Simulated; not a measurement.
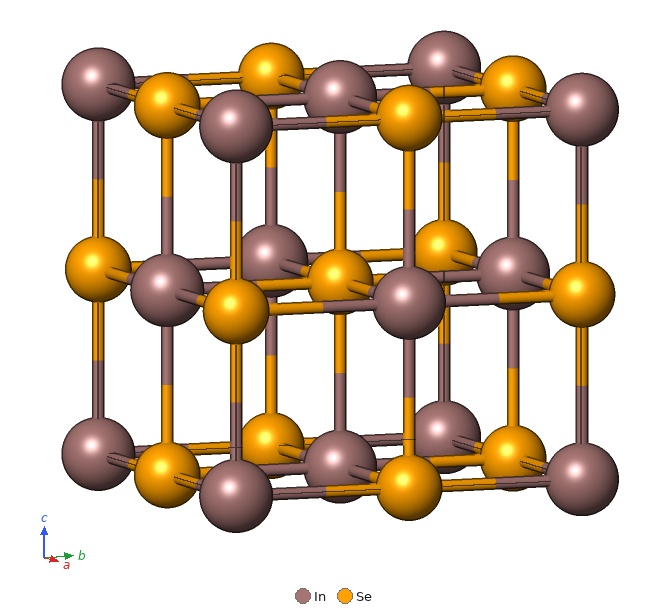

Drawn in the ball-and-stick manner and seen slightly off an axis. The parallelepiped is the conventional unit cell.

Bond cut-offs: In–Se up to 3.41 Å (cut-off distances).

What ratio of elements does the structure have?

Answer. InSe. The cell holds 4 In, 4 Se, counting shared atoms by their share.

Identify the space group.

Answer. Fm-3m (No. 225), with In on 4a and Se on 4b.

Which known structure type is this?

Answer. Rock salt (NaCl type).

What does the coordination shell of Se look like?

Answer. Six In in an octahedral arrangement.

What is the topology of the bonding, in broad terms?

Answer. The bonds build a three-dimensional framework.

The structure comes from a structure as deposited in the Crystallography Open Database, with elements exchanged, so it need not be a known form of the compound. The geometry is the end of a relaxation with DFT PBE, scalar-relativistic, plane waves, PAW.

The PBE cell relaxation behind this (2 atoms in its input) took 13 s of wall time on one thread (processor not recorded). The program was a development build.
